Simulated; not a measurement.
```yaml
crystal:
  lattice:
    - [5.09562, 0.00000, 0.00000]
    - [-2.54781, 4.41294, 0.00000]
    - [0.00000, 0.00000, 4.19648]
  atoms:
    - { symbol: Ge, position: [0.66667, 0.33333, 0.50000] }
    - { symbol: Ge, position: [0.33333, 0.66667, 0.50000] }
    - { symbol: Ge, position: [0.00000, 0.00000, 0.00000] }
    - { symbol: Fe, position: [0.00000, 0.50000, 0.00000] }
    - { symbol: Fe, position: [0.50000, 0.50000, 0.00000] }
    - { symbol: Fe, position: [0.50000, 0.00000, 0.00000] }
```

Space group P6/mmm; a cell that goes back to a database of computed crystals (as listed there, or changed since), not necessarily the ambient phase; computed pressure about −20 GPa in this cell; spin-polarised.

Theory: Kohn-Sham DFT of a periodic cell, LDA, built-in PAW.

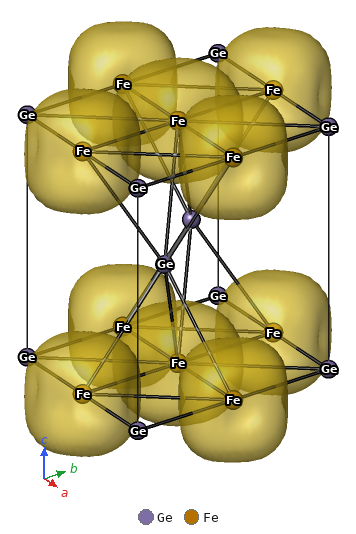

FeGe. Isosurface of the spin density at +0.03 e/Å³ (yellow), seen slightly off an axis. Sticks mark near contacts.

In a PAW calculation such maps are meaningful between the atoms, not at the nuclei.

Question: Where is the spin, and how is it ordered?

Answer: The largest spin moments sit on Fe: +1.5 μB (×3) in one cell of 6 atoms, with smaller moments on other sites: Ge (up to −0.07 μB): parallel main moments (a ferromagnetic arrangement) in this solution. The cell of the calculation (6 atoms) carries 4.3 μB of net spin moment.

Timing: a run of the LDA single point behind this (6 atoms in its input) took 22 s of wall time on one thread of Intel Xeon at 2.3 GHz, with a peak memory of 0.56 GiB. Launch command: `dft run input.yaml --threads 1 --pin off --max-ram 3584MiB --backend cpu --events-out ev --progress --plain --runs-dir out`. The host was shared, so the time is rough. The program was a development build.
